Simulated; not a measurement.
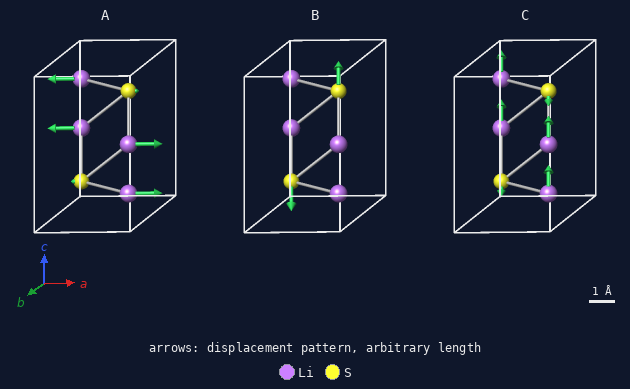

Modes of crystalline Li$_{2}$S, space group P6₃/mmc (No. 194), at the zone centre (one member of each degenerate set). Displacements are drawn as green arrows; their common scale and sign are arbitrary. The picture is a ball-and-stick view of the cell of the calculation, seen from a free direction.

All numbers below come from DFT PBE, scalar-relativistic, plane waves, PAW.

Frequencies are those without the non-analytic (LO–TO) term.

### Which are infrared-active and which Raman-active?

A is E₂g, Raman-active by symmetry (349 cm⁻¹). B is B₁g, silent by symmetry (neither infrared- nor Raman-active) (274 cm⁻¹). C is A₂u, infrared-active by symmetry (348 cm⁻¹). The crystal has a centre of inversion, so no mode is both.

The PBE phonon run behind this took 11 s of wall time on 2 threads of Arm Neoverse V1, with a peak memory of 0.4 GiB. The host was shared, so the time is rough. The program was a development build.
